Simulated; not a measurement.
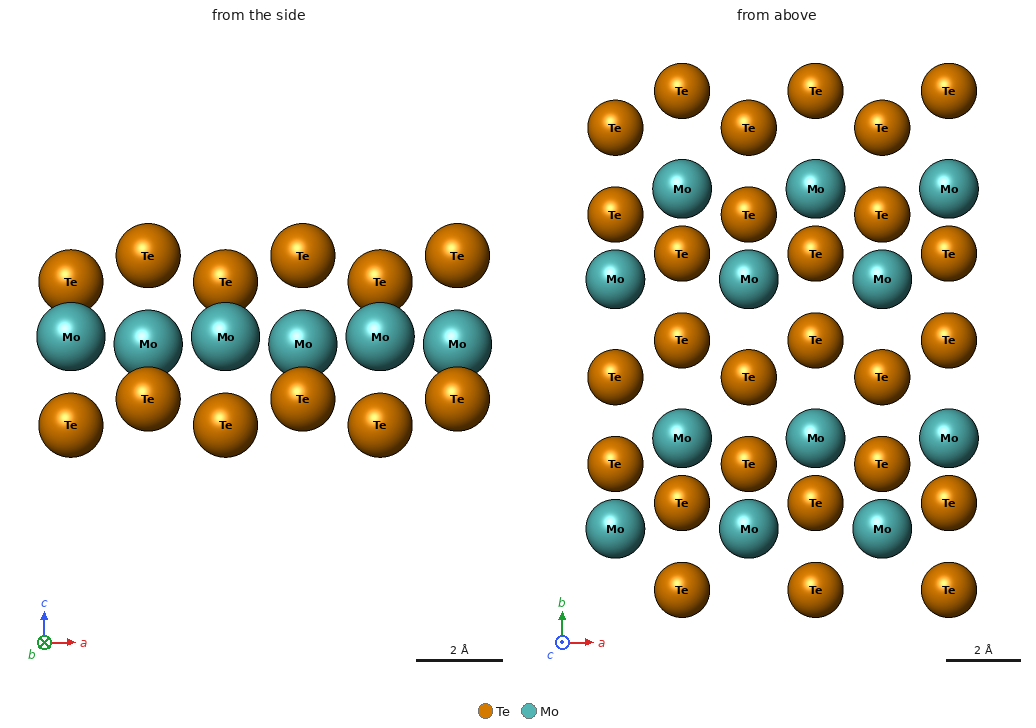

A spheres-only picture of a periodic sheet, seen from the side and from above. The surface normal points up in side views; the vacuum is left out. 3×2 cells are drawn in the plane, with atoms at the edges repeated.

The cell holds 4 Te, 2 Mo.

What do the upper and lower surfaces expose?

Answer. The top face ends in Te, the bottom face in Te. The two faces are alike.

How far does the slab extend along the normal?

Answer. About 4.0 Å from the lowest to the highest atom.

Go down through the slab and list the planes.

Answer. Five planes: Te / Te / Mo / Te / Te.

Starting structure: a structure as deposited in the Crystallography Open Database, from which a slab or single sheet was cut. The cell was then strained or its atoms displaced on purpose. The atoms were relaxed in a fixed cell with DFT PBE+D3(BJ), scalar-relativistic, plane waves, PAW.

The PBE+D3(BJ) relaxation behind this (6 atoms in its input) took 2.8 min on 4 threads of Arm Neoverse V1, with a peak memory of 2.1 GiB. The host was shared, so the time is rough. The program was a development build.
